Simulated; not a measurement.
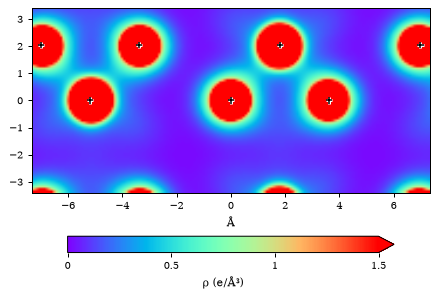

The valence pseudo-density on a plane through atoms (crosses mark nuclei in the plane).

All numbers below come from DFT, PBE, plane-wave PAW, default files, scalar-relativistic, frozen cores.

Candidates:
A. Te₂Mo, a = 3.52 Å, b = 3.52 Å, c = 13.97 Å, α = 90.00°, β = 90.00°, γ = 120.00°. Space group P6₃/mmc; computed pressure about 3 GPa in this cell; computed without spin polarisation.
B. CoSi₂, a = 5.37 Å, b = 5.37 Å, c = 5.37 Å, α = 90.00°, β = 90.00°, γ = 90.00°. Space group Fm-3m; the program warned that a starting moment wasn't kept; spin-polarised, but the moments vanished.
C. BaTiO₃, a = 5.58 Å, b = 5.58 Å, c = 6.86 Å, α = 90.00°, β = 90.00°, γ = 120.00°. Space group R3m; computed pressure about 11 GPa in this cell; computed without spin polarisation.

### Which candidate gave the map?

Candidate A: Te₂Mo on the (110) plane of the conventional cell, which holds Te and Mo. Te–Mo (2.72 Å): the density is about 0.46 e/Å³ at the midpoint.

Timing: 3 timed runs behind this (inputs of 3 to 6 atoms) took 35 s to 2.2 min of wall time each, on one thread of Intel Xeon at 2.5 GHz (Skylake/Cascade Lake). The hosts were shared, so the times are rough. The program was a development build.
